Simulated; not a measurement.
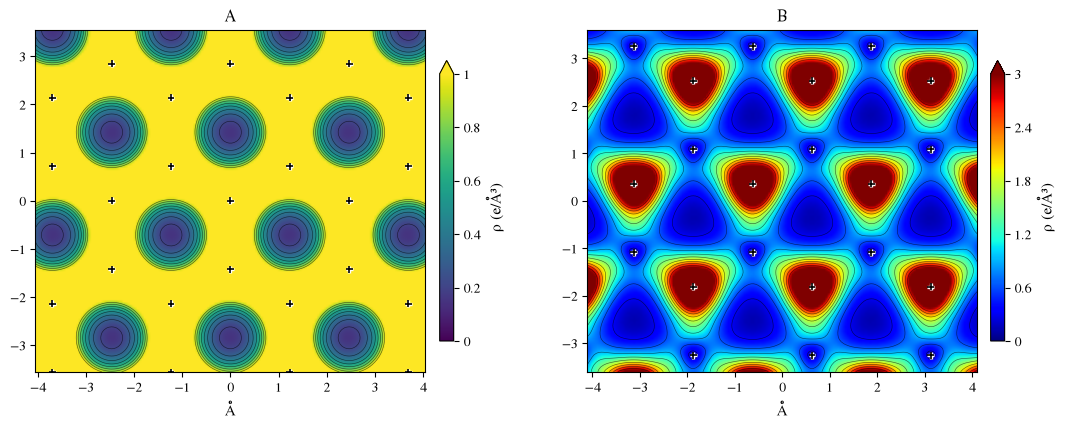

The valence electron density of 2 systems, each on a plane through atoms (crosses mark nuclei in the plane).

Theory: DFT PBE+D3(BJ), scalar-relativistic, plane waves, PAW.

System 1: BN, the (001) plane of the conventional cell. Space group R3m; a cell that goes back to a database of computed crystals (as listed there, or changed since), not necessarily the ambient phase.

```
B N
1.0
     2.50611    0.00000    0.00000
    -1.25306    2.17036    0.00000
     0.00000    0.00000    9.88465
B N
3 3
Direct
  0.66667 0.33333 0.33303
  0.33333 0.66667 0.66636
  0.00000 0.00000 0.99970
  0.00000 0.00000 0.33274
  0.66667 0.33333 0.66607
  0.33333 0.66667 0.99940
```

System 2: C, the (001) plane of the conventional cell. Space group R-3m.

```cif
data_structure
_symmetry_space_group_name_H-M 'P 1'
_symmetry_Int_Tables_number 1
_cell_length_a 2.4650
_cell_length_b 2.4650
_cell_length_c 10.0457
_cell_angle_alpha 90.000
_cell_angle_beta 90.000
_cell_angle_gamma 120.000
_cell_volume 52.86
loop_
_atom_site_label
_atom_site_type_symbol
_atom_site_fract_x
_atom_site_fract_y
_atom_site_fract_z
_atom_site_occupancy
C1 C 0.00000 0.00000 0.16659 1
C2 C 0.66667 0.33333 0.49992 1
C3 C 0.33333 0.66667 0.83325 1
C4 C 0.66667 0.33333 0.16675 1
C5 C 0.33333 0.66667 0.50008 1
C6 C 0.00000 0.00000 0.83341 1
```

Which map belongs to which system?

Answer. Panel A is system 2, C: the plane holds C. C–C (1.42 Å): ρ at the midpoint is about 2 e/Å³. Panel B is system 1, BN: the plane holds B and N. B–N (1.45 Å): the density is about 1.8 e/Å³ at the midpoint.

Cost: of two timed runs behind this (PBE+D3(BJ) cell relaxation; inputs of 2 atoms), the shorter took 17 s of wall time and the longer 23 s, on 1 to 2 threads of Arm Neoverse V2 or Intel Xeon Platinum 8375C (Ice Lake). Launch command of the longer: `dft run input.yaml --threads 1 --pin off --max-ram 2560MiB --backend cpu --events-out ev --progress --plain --runs-dir out`. The hosts were shared, and the program was a development build.
